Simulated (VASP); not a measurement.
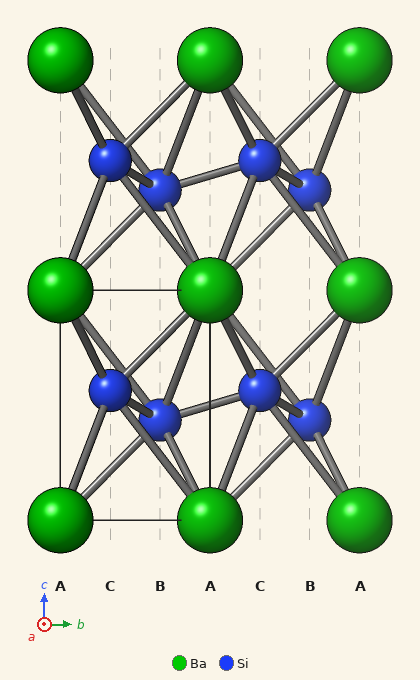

Projection along an edge of the hexagonal mesh, stacking direction c upwards. The dashed lines mark the three columns A (0, 0), B (1/3, 2/3) and C (2/3, 1/3). The sequence starts with the first layer at or above the cell's origin.

System BaSi₂ (space group P-3m1, No. 164); source of the atomic positions: a cell listed in the Materials Project, as set up for an electronic-structure calculation.

Q: Read off the stacking sequence over one period.

A: Ba(A) – Si(B) – Si(C) (three layers in 5.41 Å).

Heights of the layers:

```json
{"layer": "1", "atoms (column)": "Ba(A)", "height (Å)": "0.00", "to next (Å)": "2.36"}
{"layer": "2", "atoms (column)": "Si(B)", "height (Å)": "2.36", "to next (Å)": "0.69"}
{"layer": "3", "atoms (column)": "Si(C)", "height (Å)": "3.05", "to next (Å)": "2.36"}
```

The PBE single point behind this (3 atoms in its input) needed 73 s on one MPI rank of Intel Xeon Platinum 8375C (Ice Lake). Launch command: `mpirun -np 1 vasp_std > vasp.out`. The host was shared, so the time is rough.
